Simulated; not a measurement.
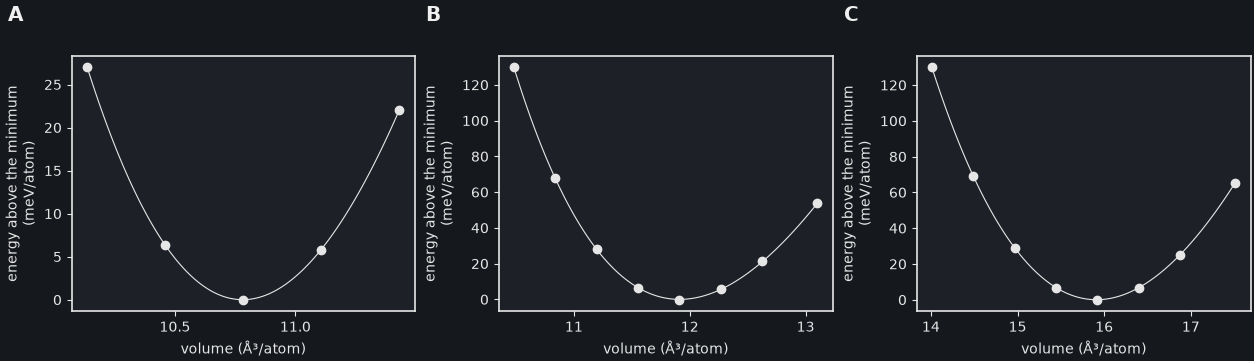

Each panel shows the energy above the minimum against volume for one of these solids: AlCr₂C, P6_3/mmc (No. 194); CoGe, P2_13 (No. 198); ZrV₂, Fd-3m (No. 227).

Computed with an electronic-structure code: third-order Birch-Murnaghan fit to density functional energies at scaled volumes of the given relaxed cell, shape and atoms relaxed at each volume (as far as symmetry leaves them free); energies count from the fitted minimum; plane waves with PAW datasets, Γ-centred k mesh. Level: PBEsol, no spin polarisation.

Question: Which panel belongs to which solid?

Answer: A is AlCr₂C (energy above the minimum from 0.0 meV/atom to 27.0 meV/atom, V0 10.78 Å³/atom, B0 200 GPa); B is CoGe (energy above the minimum from −0.2 meV/atom to 129.7 meV/atom, V0 11.91 Å³/atom, B0 181 GPa); C is ZrV₂ (energy above the minimum from 0.0 meV/atom to 129.9 meV/atom, V0 15.91 Å³/atom, B0 151 GPa).

For AlCr₂C, limits of the calculation: no spin polarisation, a magnetic state may lie lower.

For CoGe, limits of the calculation: no spin polarisation, a magnetic state may lie lower.

Time and hardware: 21 of the runs behind this (inputs of 6 to 8 atoms) needed 6.4 to 98 s of wall time each (median 52 s), on 1 to 2 threads of various AMD EPYC, Arm Neoverse and Intel Xeon processors. The hosts were shared with other jobs. The program was a development build.
